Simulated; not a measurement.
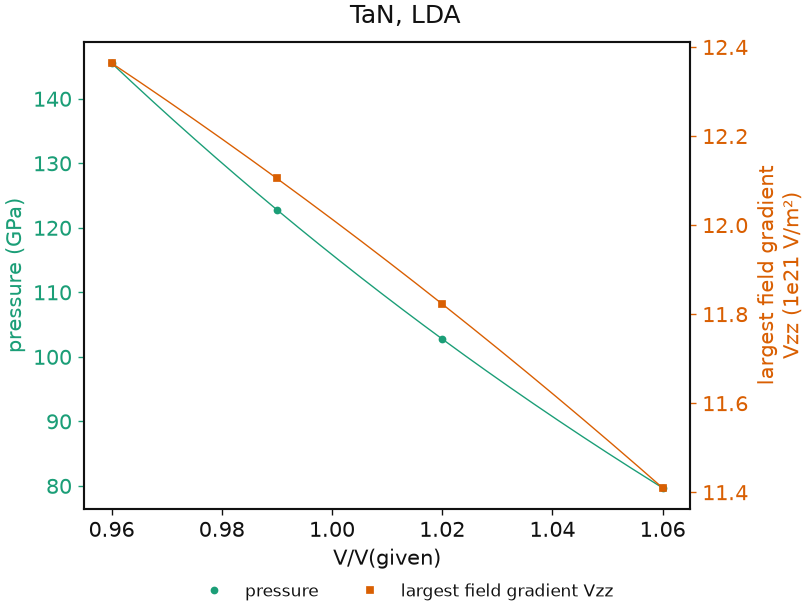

Figure. Pressure and largest field gradient Vzz against V/V(given) for TaN, space group P6_3mc (No. 186).

V(given) is 9.95 Å³/atom.

The pressure falls from 145.5 GPa at V/V(given) 0.96 to 79.7 GPa at 1.06. The largest field gradient Vzz falls from 12.364 1e21 V/m² at V/V(given) 0.96 to 11.410 1e21 V/m² at 1.06.

Calculation: periodic Kohn-Sham DFT of a crystal at fixed atoms, scaled to the stated factor times the given cell; pressure positive in compression. Level: LDA.

method all-electron PAW; relativity scalar; k mesh 9×9×5; occupations Fermi–Dirac; smearing width 0.03 eV; nucleus Gaussian.

Cell as given: a = 3.050 Å, b = 3.050 Å, c = 4.940 Å, α = 90.00°, β = 90.00°, γ = 120.00°; 4 atoms.

Keep in mind: cell far from its zero-pressure volume; field gradient without spin-orbit coupling on heavy atoms; no gap: field gradients move with the k mesh; no spin-orbit coupling on heavy atoms; the volumes run don't bracket the minimum of the energy, so any equilibrium value is extrapolated; the atomic fractions, and in a volume scan the shape, are frozen while scaling, which makes layered, chain and framework solids too stiff.

Time and hardware: 4 timed runs behind this (inputs of 4 atoms) took 43 to 45 s of wall time each, on one thread of Arm Neoverse V2. Launch command: `dft run input.yaml --threads 1 --pin off --max-ram 4096MiB --backend cpu --events-out ev --progress --plain --runs-dir out`. The hosts were shared, so the times are rough. The program was a development build.
